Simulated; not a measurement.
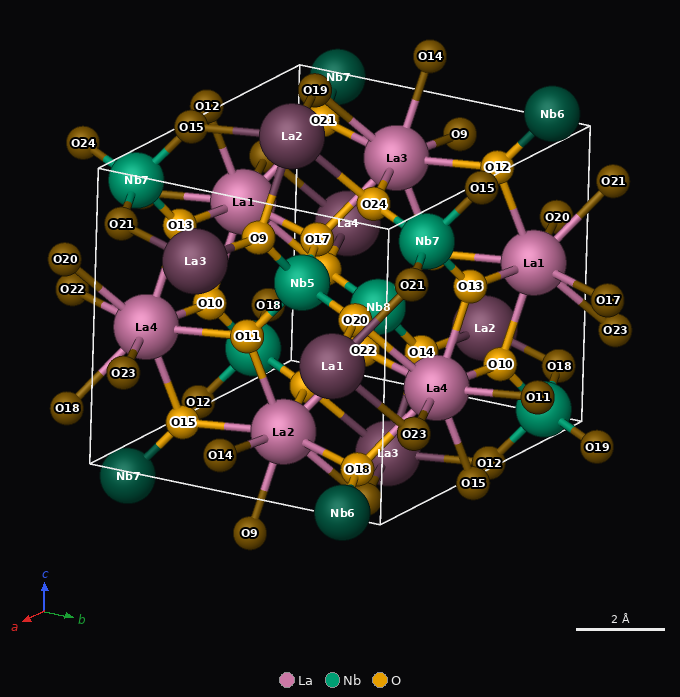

The input geometry of run 1 (ball-and-stick view of the cell of the calculation, seen at an oblique angle; neighbours outside the cell are drawn fainter; atoms are numbered from 1 in the order of the input). An atom can appear more than once, as a periodic image.

## What a change does: single-point calculation on LaNbO₄

System: LaNbO₄ (24 atoms in the cell).
Method of run 1: DFT PBE+U, scalar-relativistic, plane waves, PAW, Ueff = 7 eV on O p, no spin polarisation.

The structure derives from an entry of the Crystallography Open Database. Text and figures count atoms from 1; the logs count them from 0 in places.

**The input, run 1**
```yaml
crystal:
  lattice:
    - [-0.2767305673, -5.8253840874, -3.9918772353]
    - [-0.2767305673, 5.8253840874, -3.9918772353]
    - [7.4302824608, 0.0, 0.0161824561]
  atoms:
    - { symbol: La, position: [0.2560407262, 0.9939592738, 0.625] }
    - { symbol: La, position: [0.7560407262, 0.4939592738, 0.125] }
    - { symbol: La, position: [0.2439592738, 0.5060407262, 0.875] }
    - { symbol: La, position: [0.7439592738, 0.0060407262, 0.375] }
    - { symbol: Nb, position: [0.727053607, 0.522946393, 0.625] }
    - { symbol: Nb, position: [0.227053607, 0.022946393, 0.125] }
    - { symbol: Nb, position: [0.772946393, 0.977053607, 0.875] }
    - { symbol: Nb, position: [0.272946393, 0.477053607, 0.375] }
    - { symbol: O, position: [0.8726853347, 0.4685772697, 0.8173019999] }
    - { symbol: O, position: [0.3726853347, 0.9685772697, 0.3173019999] }
    - { symbol: O, position: [0.7814227303, 0.3773146653, 0.4326980001] }
    - { symbol: O, position: [0.2814227303, 0.8773146653, 0.9326980001] }
    - { symbol: O, position: [0.6273146653, 0.0314227303, 0.6826980001] }
    - { symbol: O, position: [0.1273146653, 0.5314227303, 0.1826980001] }
    - { symbol: O, position: [0.7185772697, 0.1226853347, 0.0673019999] }
    - { symbol: O, position: [0.2185772697, 0.6226853347, 0.5673019999] }
    - { symbol: O, position: [0.4419134757, 0.3766398158, 0.6419169285] }
    - { symbol: O, position: [0.9419134757, 0.8766398158, 0.1419169285] }
    - { symbol: O, position: [0.3733601842, 0.3080865243, 0.1080830715] }
    - { symbol: O, position: [0.8733601842, 0.8080865243, 0.6080830715] }
    - { symbol: O, position: [0.0580865243, 0.1233601842, 0.8580830715] }
    - { symbol: O, position: [0.5580865243, 0.6233601842, 0.3580830715] }
    - { symbol: O, position: [0.1266398158, 0.1919134757, 0.3919169285] }
    - { symbol: O, position: [0.6266398158, 0.6919134757, 0.8919169285] }
basis:
  ecutwfc: 420
  xc_grid: 2
kpoints:
  mp_grid: { grid: [2, 2, 2], shift: [0.0, 0.0, 0.0] }
hamiltonian:
  xc: pbe
  hubbard: { sites: [{ species: O, l: p, u_eff: 7.0 }] }
scf:
  occupations: { method: gaussian, width: 0.02 }
output:
  forces: true
  stress: true
  eigenvalues: true
  write_density: true
  write_potential: true
  elf: true
  volumetric_format: npy
```

Command:
```bash
dft run input.yaml --threads 8 --pin off --max-ram 14336MiB --backend cpu --events-out ev --progress --plain --runs-dir out
```

Hardware: 8 threads of Arm Neoverse V1, 24 GiB of memory available, shared host.

**Output, shortened to warnings, some set-up lines, iterations and results (run 1)**
```
Basis set: ecut = 420 eV, 6767 PW (Γ), exchange–correlation on 96×96×100 points (8 copies of the dense FFT grid, shifted against one another)
Symmetry: 8 space group operations
k-points: 6 of 8
Initial density: superposition of atomic densities (chi_scale 0.1, normalization cell, long waves of neutral atoms under a Hubbard term (reshape's long-wave potential 0.01 eV rms, cloud 2.73 Å wide))
[...]
SCF iter   1: F=—  HF=-52277.248858 eV  |F-HF|=—  |Δ(HF+E_count)|=         —  Δρ=8.80e-2  dr2=4.50e1  ethr=3.10e-3  ⟨swp⟩=4.0  Hψ=2345  notcnv=0
SCF iter   2: F=—  HF=-52275.345026 eV  |F-HF|=—  |Δ(HF+E_count)|=    1.90e0  Δρ=4.08e-2  dr2=6.50e0  ethr=3.10e-3  ⟨swp⟩=4.3  Hψ=1799  notcnv=0  defer=3
SCF iter   3: F=—  HF=-52276.128145 eV  |F-HF|=—  |Δ(HF+E_count)|=   7.83e-1  Δρ=1.65e-2  dr2=1.14e0  ethr=3.10e-3  ⟨swp⟩=6.0  Hψ=2108  notcnv=0  defer=105
SCF iter   4: F=—  HF=-52276.220125 eV  |F-HF|=—  |Δ(HF+E_count)|=   9.20e-2  Δρ=5.97e-3  dr2=1.24e-1  ethr=5.96e-4  ⟨swp⟩=5.0  Hψ=1256  notcnv=0  defer=106
SCF iter   5: F=—  HF=-52276.268240 eV  |F-HF|=—  |Δ(HF+E_count)|=   4.81e-2  Δρ=1.83e-3  dr2=1.92e-2  ethr=6.45e-5  ⟨swp⟩=4.3  Hψ=1280  notcnv=0  defer=106
SCF iter   6: F=—  HF=-52276.277368 eV  |F-HF|=—  |Δ(HF+E_count)|=   9.13e-3  Δρ=1.13e-3  dr2=5.35e-3  ethr=1.00e-5  ⟨swp⟩=3.8  Hψ=1129  notcnv=0  defer=106
SCF iter   7: F=—  HF=-52276.278255 eV  |F-HF|=—  |Δ(HF+E_count)|=   8.87e-4  Δρ=4.32e-4  dr2=1.02e-3  ethr=2.78e-6  ⟨swp⟩=2.0  Hψ=902  notcnv=0  defer=106
SCF iter   8: F=—  HF=-52276.278443 eV  |F-HF|=—  |Δ(HF+E_count)|=   1.88e-4  Δρ=1.25e-4  dr2=6.08e-5  ethr=5.33e-7  ⟨swp⟩=2.0  Hψ=957  notcnv=0  defer=106
SCF iter   9: F=—  HF=-52276.278550 eV  |F-HF|=—  |Δ(HF+E_count)|=   1.07e-4  Δρ=3.23e-5  dr2=5.54e-6  ethr=3.17e-8  ⟨swp⟩=2.0  Hψ=1254  notcnv=0  defer=106
SCF iter  10: F=—  HF=-52276.278553 eV  |F-HF|=—  |Δ(HF+E_count)|=   3.44e-6  Δρ=6.99e-6  dr2=2.48e-7  ethr=2.89e-9  ⟨swp⟩=2.0  Hψ=1154  notcnv=0  defer=106
SCF iter  11: F=-52276.278553 eV  HF=-52276.278553 eV  |F-HF|=7.21e-9  |Δ(HF+E_count)|=   1.99e-7  Δρ=1.41e-6  dr2=1.29e-8  ethr=5.21e-11  ⟨swp⟩=23.3  Hψ=7315  notcnv=0
SCF 1 converged in 11 iterations: F = -52276.278553 eV  dr2 = 1.29e-8
SCF converged after 11 iterations
Free energy (F): -52276.278553 eV
Harris-Foulkes:  -52276.278553 eV  (|F-HF|=7.21e-9)
Internal energy: -52276.278553 eV  (E = F + TS)
E sigma→0 (E₀):  -52276.278553 eV
Fermi energy:    9.191258 eV
--- Per-component energies (eV) ---
  E_band       = -961.785248
  E_kinetic    = 5160.266082
  E_local      = -11337.641112  (includes V_loc(G=0)·N_el)
  E_nonlocal   = 1606.447683
  E_hartree    = 4005.560878
  E_xc         = -2446.720936
  E_vxc        = -2955.117766  (∫ρ·V_xc dr)
  E_hubbard    = 45.348748  (on-site DFT+U / exact-exchange correction)
  E_vhub       = -191.019125  (the Hubbard potential's part of the band-sum identity)
  E_paw        = -36487.383163  (= ΣΔE_a)
  E_vpaw       = -1255.885121  (= ΣTr[D̂ρ^β])
  E_aug_tail   = 0.040343  (compensation charges beyond the density's cutoff)
  E_ewald      = -12822.197078
  E_smearing   = -0.000000  (= −TS)
  E_closure    = -0.000000  (closes the sum)
  Σ components = -52276.278553   (vs F -52276.278553, Δ=0.00e0)
--- Forces (eV/Å), atoms counted from 1 ---
  atom   1  La     0.00000000     0.00166819    -0.00000000
  atom   2  La     0.00000000     0.00166819    -0.00000000
  atom   3  La    -0.00000000    -0.00166819     0.00000000
  atom   4  La    -0.00000000    -0.00166819     0.00000000
  atom   5  Nb     0.00000000    -0.00610289    -0.00000000
  atom   6  Nb     0.00000000    -0.00610289    -0.00000000
  atom   7  Nb    -0.00000000     0.00610289     0.00000000
  atom   8  Nb    -0.00000000     0.00610289     0.00000000
  atom   9  O     -0.00654773     0.00257778     0.00107831
  atom  10  O     -0.00654773     0.00257778     0.00107831
  atom  11  O      0.00654773     0.00257778    -0.00107831
  atom  12  O      0.00654773     0.00257778    -0.00107831
  atom  13  O      0.00654773    -0.00257778    -0.00107831
  atom  14  O      0.00654773    -0.00257778    -0.00107831
  atom  15  O     -0.00654773    -0.00257778     0.00107831
  atom  16  O     -0.00654773    -0.00257778     0.00107831
  atom  17  O     -0.00343745    -0.00075176     0.00018642
  atom  18  O     -0.00343745    -0.00075176     0.00018642
  atom  19  O      0.00343745    -0.00075176    -0.00018642
  atom  20  O      0.00343745    -0.00075176    -0.00018642
  atom  21  O      0.00343745     0.00075176    -0.00018642
  atom  22  O      0.00343745     0.00075176    -0.00018642
  atom  23  O     -0.00343745     0.00075176     0.00018642
  atom  24  O     -0.00343745     0.00075176     0.00018642
  max |Σ_I F_I| component: 7.81e-18 eV/Å
--- Stress (GPa, compression-positive) ---
       -0.043630       0.000000       0.007928
        0.000000       0.001275       0.000000
        0.007928       0.000000      -0.005119
[...]
```

The input of run 2 differs as follows (lines with − go, lines with + come):
```diff
-  mp_grid: { grid: [2, 2, 2], shift: [0.0, 0.0, 0.0] }
+  mp_grid: { grid: [1, 1, 1], shift: [0.0, 0.0, 0.0] }
-  hubbard: { sites: [{ species: O, l: p, u_eff: 7.0 }] }
+  hubbard: { sites: [{ species: La, l: f, u_eff: 3.0 }], double_counting: fll }
-  write_density: true
-  write_potential: true
-  elf: true
-  volumetric_format: npy
```

Predict how the results change.

The total energies belong to different models, so their difference says nothing on which is more stable or more accurate. The gap on the mesh goes from 4.66 to 3.97 eV. The largest force goes from 0.007 to 0.499 eV/Å. The number of SCF iterations is the same. The irreducible k-points go from 6 to 1.

**Output, shortened to warnings, some set-up lines, iterations and results (run 2)**
```
Basis set: ecut = 420 eV, 6767 PW (Γ), exchange–correlation on 96×96×100 points (8 copies of the dense FFT grid, shifted against one another)
Symmetry: 8 space group operations
k-points: 1
Initial density: superposition of atomic densities (chi_scale 0.1, normalization cell, long waves of neutral atoms under a Hubbard term (reshape's long-wave potential 0.01 eV rms, cloud 2.73 Å wide))
[...]
SCF iter   1: F=—  HF=-52329.249939 eV  |F-HF|=—  |Δ(HF+E_count)|=         —  Δρ=7.11e-2  dr2=3.15e1  ethr=3.10e-3  ⟨swp⟩=5.0  Hψ=427  notcnv=0
SCF iter   2: F=—  HF=-52323.291391 eV  |F-HF|=—  |Δ(HF+E_count)|=    5.96e0  Δρ=3.95e-2  dr2=4.42e0  ethr=3.10e-3  ⟨swp⟩=5.0  Hψ=232  notcnv=0  defer=19
SCF iter   3: F=—  HF=-52322.710859 eV  |F-HF|=—  |Δ(HF+E_count)|=   5.81e-1  Δρ=1.66e-2  dr2=1.16e0  ethr=2.30e-3  ⟨swp⟩=4.0  Hψ=197  notcnv=0  defer=19
SCF iter   4: F=—  HF=-52322.633789 eV  |F-HF|=—  |Δ(HF+E_count)|=   7.71e-2  Δρ=5.45e-3  dr2=1.34e-1  ethr=6.04e-4  ⟨swp⟩=4.0  Hψ=161  notcnv=0  defer=19
SCF iter   5: F=—  HF=-52322.670146 eV  |F-HF|=—  |Δ(HF+E_count)|=   3.64e-2  Δρ=2.98e-3  dr2=3.22e-2  ethr=7.00e-5  ⟨swp⟩=4.0  Hψ=204  notcnv=0  defer=19
SCF iter   6: F=—  HF=-52322.673857 eV  |F-HF|=—  |Δ(HF+E_count)|=   3.71e-3  Δρ=1.62e-3  dr2=9.22e-3  ethr=1.68e-5  ⟨swp⟩=2.0  Hψ=177  notcnv=0  defer=19
SCF iter   7: F=—  HF=-52322.676834 eV  |F-HF|=—  |Δ(HF+E_count)|=   2.98e-3  Δρ=4.59e-4  dr2=1.31e-3  ethr=4.80e-6  ⟨swp⟩=2.0  Hψ=190  notcnv=0  defer=19
SCF iter   8: F=—  HF=-52322.677372 eV  |F-HF|=—  |Δ(HF+E_count)|=   5.38e-4  Δρ=9.14e-5  dr2=3.91e-5  ethr=6.82e-7  ⟨swp⟩=2.0  Hψ=147  notcnv=0  defer=19
SCF iter   9: F=—  HF=-52322.677443 eV  |F-HF|=—  |Δ(HF+E_count)|=   7.09e-5  Δρ=3.87e-5  dr2=8.73e-6  ethr=2.03e-8  ⟨swp⟩=2.0  Hψ=187  notcnv=0  defer=19
SCF iter  10: F=—  HF=-52322.677447 eV  |F-HF|=—  |Δ(HF+E_count)|=   3.53e-6  Δρ=5.29e-6  dr2=1.35e-7  ethr=4.55e-9  ⟨swp⟩=2.0  Hψ=190  notcnv=0  defer=19
SCF iter  11: F=-52322.677447 eV  HF=-52322.677447 eV  |F-HF|=5.11e-9  |Δ(HF+E_count)|=   1.76e-7  Δρ=1.51e-6  dr2=9.87e-9  ethr=5.21e-11  ⟨swp⟩=24.0  Hψ=997  notcnv=0
SCF 1 converged in 11 iterations: F = -52322.677447 eV  dr2 = 9.87e-9
SCF converged after 11 iterations
Free energy (F): -52322.677447 eV
Harris-Foulkes:  -52322.677447 eV  (|F-HF|=5.11e-9)
Internal energy: -52322.677447 eV  (E = F + TS)
E sigma→0 (E₀):  -52322.677447 eV
Fermi energy:    10.543053 eV
--- Per-component energies (eV) ---
  E_band       = -795.681448
  E_kinetic    = 5143.699569
  E_local      = -11309.435162  (includes V_loc(G=0)·N_el)
  E_nonlocal   = 1609.219105
  E_hartree    = 3980.818604
  E_xc         = -2444.970071
  E_vxc        = -2953.343689  (∫ρ·V_xc dr)
  E_hubbard    = 1.085594  (on-site DFT+U / exact-exchange correction)
  E_vhub       = 1.068606  (the Hubbard potential's part of the band-sum identity)
  E_paw        = -36480.937096  (= ΣΔE_a)
  E_vpaw       = -1248.570315  (= ΣTr[D̂ρ^β])
  E_aug_tail   = 0.039089  (compensation charges beyond the density's cutoff)
  E_ewald      = -12822.197078
  E_smearing   = -0.000000  (= −TS)
  E_closure    = 0.000000  (closes the sum)
  Σ components = -52322.677447   (vs F -52322.677447, Δ=0.00e0)
--- Forces (eV/Å), atoms counted from 1 ---
  atom   1  La     0.00000000     0.27581063    -0.00000000
  atom   2  La     0.00000000     0.27581063    -0.00000000
  atom   3  La     0.00000000    -0.27581063    -0.00000000
  atom   4  La     0.00000000    -0.27581063     0.00000000
  atom   5  Nb     0.00000000    -0.05549880    -0.00000000
  atom   6  Nb     0.00000000    -0.05549880    -0.00000000
  atom   7  Nb    -0.00000000     0.05549880     0.00000000
  atom   8  Nb    -0.00000000     0.05549880     0.00000000
  atom   9  O      0.12279918    -0.15272213    -0.14705644
  atom  10  O      0.12279918    -0.15272213    -0.14705644
  atom  11  O     -0.12279918    -0.15272213     0.14705644
  atom  12  O     -0.12279918    -0.15272213     0.14705644
  atom  13  O     -0.12279918     0.15272213     0.14705644
  atom  14  O     -0.12279918     0.15272213     0.14705644
  atom  15  O      0.12279918     0.15272213    -0.14705644
  atom  16  O      0.12279918     0.15272213    -0.14705644
  atom  17  O      0.31991014    -0.29435003     0.24548434
  atom  18  O      0.31991014    -0.29435003     0.24548434
  atom  19  O     -0.31991014    -0.29435003    -0.24548434
  atom  20  O     -0.31991014    -0.29435003    -0.24548434
  atom  21  O     -0.31991014     0.29435003    -0.24548434
  atom  22  O     -0.31991014     0.29435003    -0.24548434
  atom  23  O      0.31991014     0.29435003     0.24548434
  atom  24  O      0.31991014     0.29435003     0.24548434
  max |Σ_I F_I| component: 1.11e-16 eV/Å
--- Stress (GPa, compression-positive) ---
        0.833128      -0.000000       0.501139
       -0.000000      -1.294581      -0.000000
        0.501139      -0.000000       0.071734
[...]
```

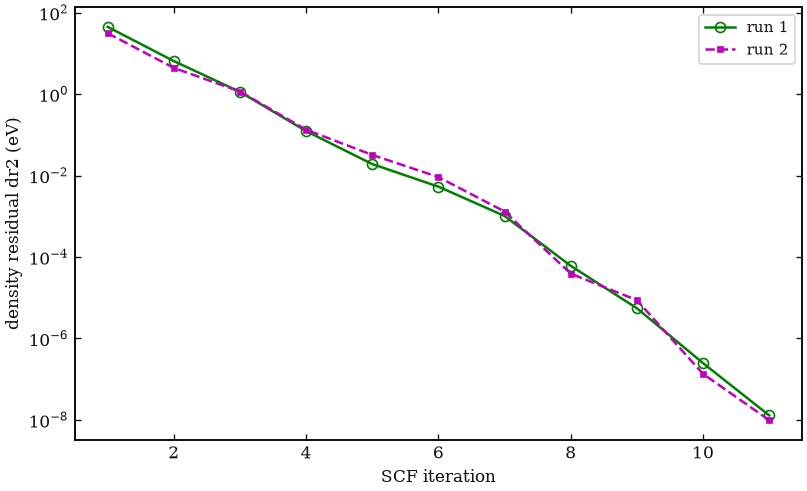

Convergence of the two runs: density residual dr2 against the SCF iteration. Run 1 takes 11 iterations in all, and run 2 takes 11.

**The two runs side by side**

| quantity | run 1 | run 2 |
| --- | --- | --- |
| outcome | converged | converged |
| free energy per atom (eV) | −2178.1783 | −2180.1116 |
| gap on the mesh (eV) | 4.66 | 3.97 |
| pressure (GPa) | −0.02 | −0.13 |
| largest force (eV/Å) | 0.007 | 0.499 |
| SCF iterations | 11 | 11 |
| irreducible k-points | 6 | 1 |
| plane waves at Γ | 6767 | 6767 |
| wall time (shared host) | 5.6 s | 1.7 s |

For run 2: These settings are looser than, or depart from, a standard set-up, so the numbers are not reference values for this system. The mesh needn't hold the band edges, so the true gap of this method can differ.
